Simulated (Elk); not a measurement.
System: W (space group Im-3m).

Computed with Elk 11.2.3 (patched build): all-electron LAPW DFT, no spin polarisation; energies at scaled volumes of the given cell, shape and fractions fixed, counted from the fit's minimum, third-order Birch-Murnaghan fit. All runs: no spin polarisation.

- k mesh: 12×12×12
- occupations: Fermi–Dirac
- smearing width: 0.05 eV
- potentials: APW+lo converged

Predict the energy against volume, with one curve for each functional. The cases: PBEsol; LDA.

The fitted equilibrium volumes, smallest first, are LDA 15.398, PBEsol 15.699 Å³/atom. The fitted bulk moduli, smallest first, are PBEsol 315.4, LDA 325.6 GPa.

PBEsol:
```tsv
volume (Å³/atom)	energy (meV/atom)
14.90	43.93
15.21	15.56
15.53	1.79
15.85	1.38
16.16	12.95
16.48	35.46
16.80	67.89
```

LDA:
```tsv
volume (Å³/atom)	energy (meV/atom)
14.90	17
15.21	2
15.53	1
15.85	13
16.16	36
16.48	69
16.80	112
```

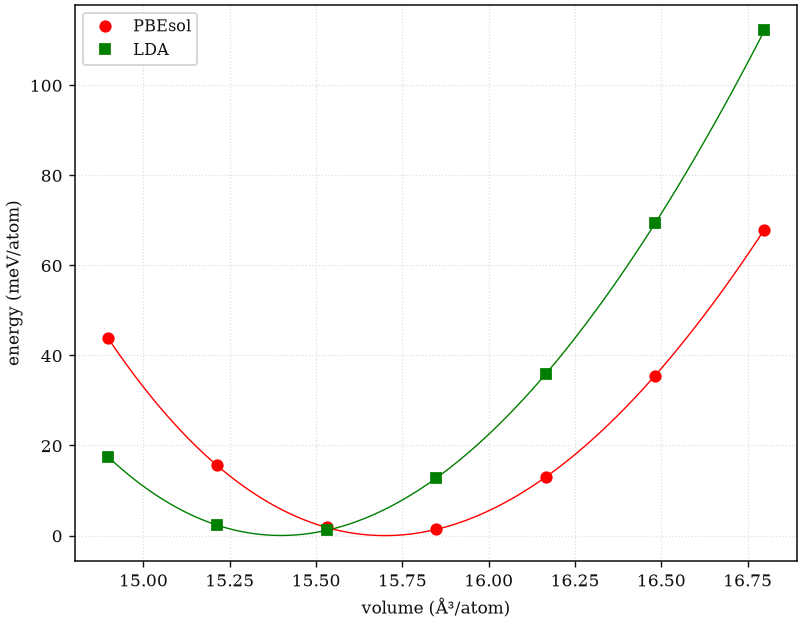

Wall time of the runs: LDA equation of state, 2.3 min on 2 threads of Arm Neoverse V2; PBEsol single point, 3.2 min on 2 threads of Arm Neoverse V1. Launch command: `OMP_NUM_THREADS=2 elk`. This isn't a like-for-like benchmark. The hosts were shared with other jobs, which can slow a run.
